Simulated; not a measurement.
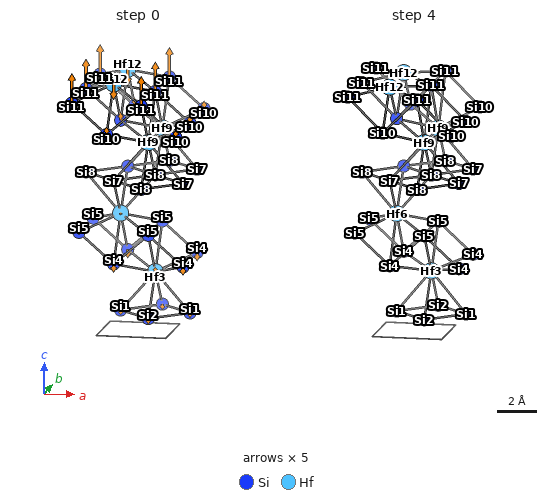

The structure of a slab of composition HfSi₂ (cut from the Cmcm phase) before (left) and after (right) a relaxation, at one scale. The orange arrows give the displacements, magnified 5 times.

Style: ball-and-stick. Shown: the cell of the calculation, outlined in the plane, without the vacuum, slightly off an axis.

Case: (0 1 0) slab, atoms relaxed. The slab is the (0 1 0) face of HfSi2.

These are results of an electronic-structure code, DFT PBEsol, scalar-relativistic, plane waves, PAW, not measurements.

Input
```yaml
crystal:
  lattice:
    - [3.6361020419, 0.0, 0.0]
    - [0.0, 3.6500013671, 0.0]
    - [0.0, 0.0, 27.263767994]
  atoms:
    - { symbol: Si, position: [0.25, 0.5, 0.2750903691] }
    - { symbol: Si, position: [0.75, 0.0, 0.2753213379] }
    - { symbol: Hf, position: [0.75, 0.5, 0.3516582211] }
    - { symbol: Si, position: [0.25, 0.0, 0.3777103505] }
    - { symbol: Si, position: [0.75, 0.0, 0.435779429] }
    - { symbol: Hf, position: [0.25, 0.5, 0.4618315584] }
    - { symbol: Si, position: [0.25, 0.0, 0.5381684416] }
    - { symbol: Si, position: [0.75, 0.5, 0.5383994104] }
    - { symbol: Hf, position: [0.75, 0.0, 0.6147362936] }
    - { symbol: Si, position: [0.25, 0.5, 0.640788423] }
    - { symbol: Si, position: [0.75, 0.5, 0.6988575015] }
    - { symbol: Hf, position: [0.25, 0.0, 0.7249096309] }
basis:
  ecutwfc: 420
kpoints:
  mp_grid: { grid: [10, 10, 1] }
hamiltonian:
  xc: pbesol
scf:
  occupations: { method: gaussian, width: 0.1 }
output:
  forces: true
  eigenvalues: true
  write_density: true
  write_potential: true
  elf: true
  volumetric_format: npy
relax:
  adjacent_minimum: "off"
  f_tol: 0.02
  max_steps: 60
efield:
  axis: 3
  dipole_correction: true
  ramp_width: 0.04
```

Launched with:
```bash
dft run input.yaml --threads 1 --pin off --max-ram 2560MiB --backend cpu --events-out ev --progress --plain --runs-dir out
```

Q: What changed between the two?

A: The run was cut off at its time limit before the relaxation converged, so the last structure is only a point on the way. After 4 geometry steps the energy has fallen by 0.283 eV per cell of the calculation. Largest force component: 1.2 eV/Å at the start, 0.13 eV/Å at the end. Si11 moves most relative to the structure's centre: 0.32 Å along the normal (+c). Largest moves by element: Si 0.32 Å, Hf 0.18 Å. The cell stays as it was. Near-neighbour distances that change, for instance: Hf9–Si11 2.931 → 3.192 Å, Si10–Hf12 2.931 → 2.732 Å, Si10–Si11 2.411 → 2.569 Å, Hf9–Hf12 3.511 → 3.370 Å. Bond angles that change, for instance: Si11–Hf12–Si11 149.2° → 170.3°, Si10–Hf12–Si11 102.5° → 114.1°, Si10–Hf12–Si10 77.0° → 83.8°.

Timing: the PBEsol relaxation behind this (12 atoms in its input) was stopped at its time limit after 38 min of wall time on one thread of Intel Xeon at 2.5 GHz (Skylake/Cascade Lake), with a peak memory of 1 GiB. The host was shared, so the time is rough. The program was a development build.
